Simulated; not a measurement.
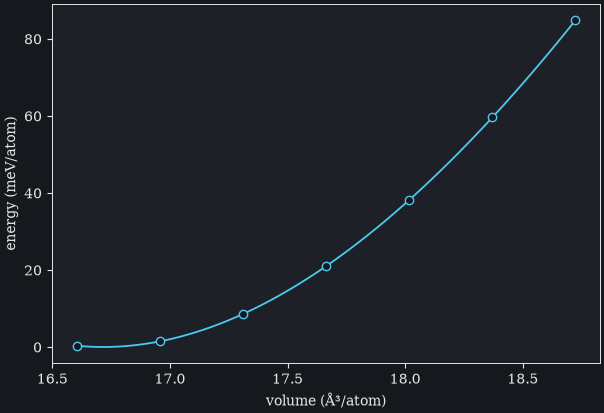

The picture above shows the energy against volume.

Method: plane-wave DFT, no spin polarisation; energies at scaled volumes of the given cell, shape and fractions fixed, counted from the fit's minimum, third-order Birch-Murnaghan fit. Level: LDA.

**For which of these solids was it computed?**
A. Al, P6_3/mmc (No. 194)
B. Tl, P6_3/mmc (No. 194)
C. TiAs, P6_3/mmc (No. 194)

C, TiAs: energy from 0.32 meV/atom to 84.84 meV/atom, V0 16.71 Å³/atom, B0 138 GPa. The others give: Al, energy from 0.01 meV/atom to 36.61 meV/atom, V0 16.01 Å³/atom, B0 81.6 GPa; Tl, energy from 0.00 meV/atom to 32.05 meV/atom, V0 27.42 Å³/atom, B0 42.3 GPa.

For Al, limits of the calculation: the atomic fractions, and in a volume scan the shape, are frozen while scaling, which makes layered, chain and framework solids too stiff.

For TiAs, limits of the calculation: the atomic fractions, and in a volume scan the shape, are frozen while scaling, which makes layered, chain and framework solids too stiff.

For Tl, limits of the calculation: spin-orbit coupling left out, heavy elements; the atomic fractions, and in a volume scan the shape, are frozen while scaling, which makes layered, chain and framework solids too stiff.

Time and hardware: 3 timed runs behind this (LDA equation of state; inputs of 2 to 4 atoms) took 6.3 to 18 s of wall time each, on 1 to 2 threads of various AMD EPYC, Arm Neoverse and Intel Xeon processors. The hosts were shared with other jobs. The program was a development build.
